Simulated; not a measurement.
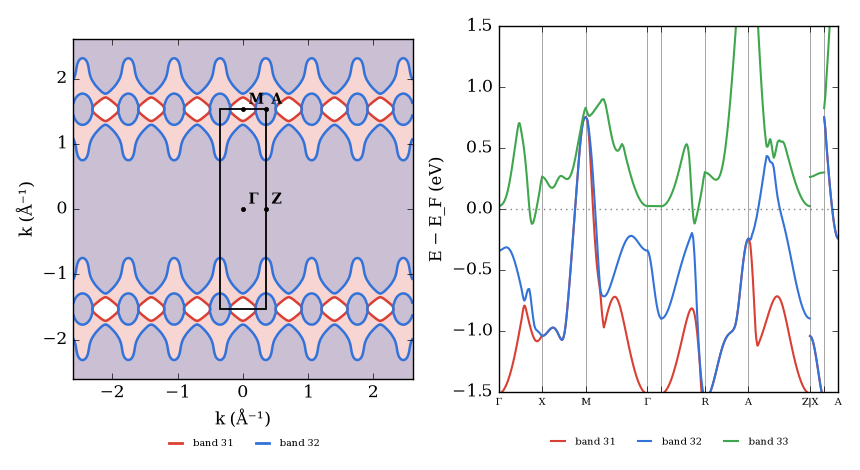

TiCd in space group P4/nmm: cut through the Fermi surface in the plane through Γ, Z and M, filled states shaded, and the bands that cross the Fermi level.

These are results of DFT PBE, scalar-relativistic, plane waves, PAW; levels and slopes on a dense k mesh at the converged density, not measurements. No spin polarisation. k mesh for the levels: 34×34×12. The geometry was not relaxed.

Question: Give each band's level at the labelled points, in eV from the Fermi level.

Answer:
```tsv
band	Γ	Z	M	A	R	X
band 31	below	below	+0.75	−0.24	below	−1.04
band 32	−0.34	−0.90	+0.75	−0.24	below	−1.04
band 33	+0.03	+0.02	+0.83	above	+0.30	+0.26
```

Negative values are filled states; "above" and "below" lie outside the plotted window.

Spin-orbit coupling is left out; with Cd it can split, shift or remove sheets. A magnetic state wasn't tried and may lie lower.

The run behind this (4 atoms in its input) took 2.4 min (wall time) on one thread of Arm Neoverse V1, with a peak memory of 1.6 GiB. The host was shared, so the time is rough. The program was a development build.
